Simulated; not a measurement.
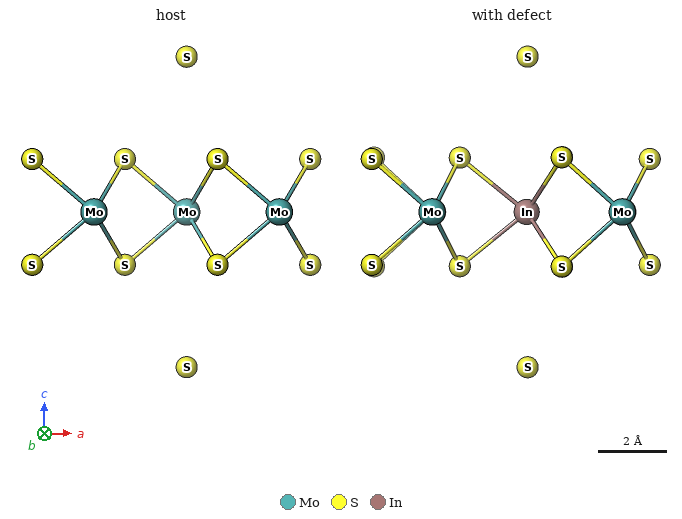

Left: perfect MoS$_{2}$. Right: the same region with one point defect, after relaxing the atoms in a supercell of 36 sites. Style: ball-and-stick. Shown: the atoms within 5.1 Å of one point, in a slice 5.0 Å thick across the line of sight, along the b axis.

Level of theory: DFT, PBE, plane-wave PAW, default files, scalar-relativistic. (plane-wave cutoff 420 eV; k-point mesh 3 × 4 × 2; occupations fermi dirac; smearing width 0.01 eV; collinear spin) The axes drawn are those of the host's conventional cell.

### Which defect is it?

A molybdenum atom is replaced by indium.

The charge state of the cell is 0.

### What does the relaxation do around it?

In the host the Mo atom has 6 S at 2.41 Å; the In atom ends with 6 S at 2.55 to 2.56 Å. Of the host's atoms, a sulfur atom moves furthest from its site, by 0.19 Å. The cell's net moment is 0.99 μB. Relaxing the atoms from the host's sites lowers the energy by 1.06 eV.

Limits of the set-up: the periodic images lie only 6.3 Å apart, so the values are limited by the cell's size.

Timing: the run behind this (36 atoms in its input) took 15 min (wall time) on 4 threads of Arm Neoverse V2, with a peak memory of 4.7 GiB. Launch command: `dft run input.yaml --threads 4 --pin off --max-ram 10240MiB --backend cpu --events-out ev --progress --plain --runs-dir out`. The machine was shared, so the time is rough. The program was a development build.
